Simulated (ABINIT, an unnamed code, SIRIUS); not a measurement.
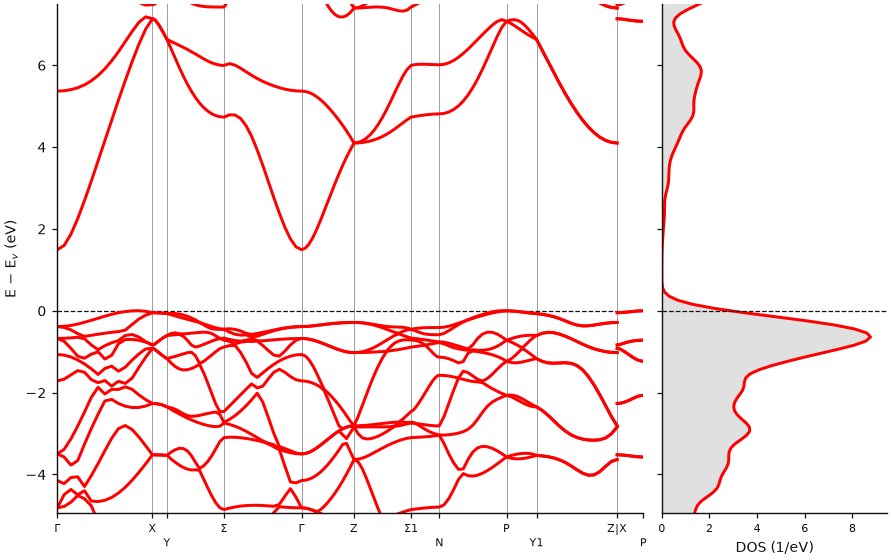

Band structure and density of states. Energies are counted from the top of the valence band. The DOS curve is built from the levels of the k mesh with Gaussians 0.55 eV wide, which also blur the band edges; ripples of that width can come from the mesh.

Q: Which system does the plot belong to?
A. Mo2N, space group I4_1/amd (No. 141), 6 atoms in the primitive cell (a = 4.200 Å, c = 8.000 Å (tetragonal axes)); PBE
B. EuCd2P2, space group P-3m1, 5 atoms in the cell (a = 4.340 Å, c = 7.133 Å (hexagonal axes)); PBEsol
C. CsCl-type TlI, space group Pm-3m (No. 221), 2 atoms in the cell (cubic a = 4.198 Å); r2SCAN
D. SnO2, space group I4_1/amd, 6 atoms in the primitive cell (a = 4.000 Å, c = 10.247 Å (tetragonal axes)); LDA

A: D. A semiconductor. The gap along this path is 1.49 eV and indirect, from the valence-band top at P to the conduction-band bottom at Γ; the smallest direct gap is 1.88 eV, at Γ. At X the top valence band lies only 0.05 eV lower. Two bands meet at the valence-band top at P: it is doubly degenerate (spin aside). The top valence band spans 0.6 eV and the lowest conduction band 5.6 eV. A body-centred tetragonal lattice: the path Γ–X–Y–Σ–Γ–Z–Σ1–N–P–Y1–Z|X–P runs through the special points of its Brillouin zone.

Level of theory: LDA, unnamed-code PAW, no spin polarisation, no spin-orbit coupling, 9×9×9 k mesh, 420 eV cutoff, Fermi-Dirac smearing of 0.05 eV; code unnamed.

The PAW data sets were made with another functional. LDA, GGA and most meta-GGA functionals understate gaps. The cell is at −4 GPa in this functional. The usual form of SnO2 is rutile. In reduced coordinates of the cell that was run, X is (−0.5, 0.5, 0), Y is (−0.5, 0.5, −0.076), Σ is (−0.288, 0.288, −0.288), Z is (0.5, 0.5, −0.5), Σ1 is (0.288, 0.712, −0.712), N is (0, 0.5, −0.5), P is (−0.25, 0.75, −0.25) and Y1 is (0.076, 0.924, −0.5).

Wall time of the runs: LDA band structure in the unnamed code (6 atoms), 23 s on one thread; PBEsol band structure in the unnamed code (5 atoms), 24 s on 2 threads. The times give a sense of scale. The hosts were shared, and the unnamed code was a development build.
